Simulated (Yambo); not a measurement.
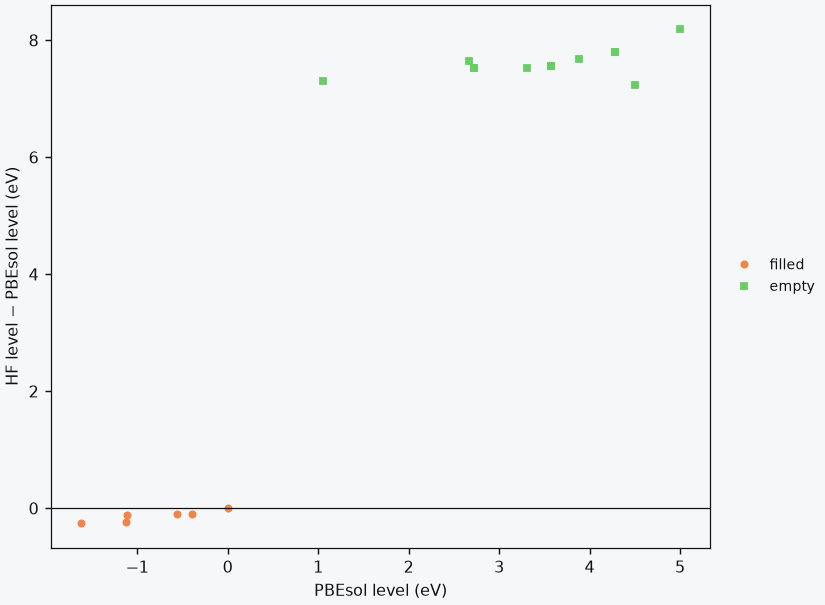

Change of each level from PBEsol to HF against its PBEsol energy, both sets counted from their own valence top.

System: wurtzite CdS, space group P6_3mc (No. 186), 4 atoms in the cell; a = 4.150 Å, c = 6.737 Å (hexagonal axes). Starting point: PBEsol, PseudoDojo 0.4.1 SR PBEsol standard, no spin polarisation, no spin-orbit coupling, 3×3×2 k mesh, 1388 eV cutoff, fixed occupations (Yambo 5.3.0). Many-body step: HF with cutoff of exchange and Vxc 102 Ry.

By how much does the gap open?

Over the k points that were corrected, the smallest gap goes from 1.06 eV in PBEsol (direct at Γ) to 8.36 eV in HF (direct at Γ), a change of +7.30 eV (+692 %).

Is the valence band stretched or squeezed?

Down to 1.6 eV under the top, the filled levels drop by about 0.15 eV more for each eV of depth, so the valence band is stretched by about 15 %.

Is the correction a rigid shift of the empty levels?

Counted from the valence top, the lowest empty level moves by +7.30 eV at Γ, +7.53 eV at A and +7.80 eV at H; over the 6 points that were corrected the shifts run from +7.24 to +7.80 eV: a spread of 0.56 eV on a mean of 7.49 eV, so one scissor shift doesn't describe this level. Only two empty levels a point were corrected, so a higher one could drop under them. The top filled level also moves against the valence top, by −0.25 eV at K.

| k point | PBEsol direct gap (eV) | HF direct gap (eV) |
| --- | --- | --- |
| Γ | 1.06 | 8.36 |
| A | 3.12 | 10.75 |
| H | 5.40 | 13.31 |

Hartree-Fock has no screening and overstates gaps by far. The k mesh is coarse (spacing up to 0.58 Å⁻¹), so the values aren't converged. An odd mesh through Γ misses points on the zone boundary, where band edges often lie.

Cost: the Yambo run behind this (4 atoms in its input) took 6.9 s of wall time on one thread of Intel Xeon Platinum 8375C (Ice Lake). The host was shared with other jobs. The ground-state run before it isn't counted.
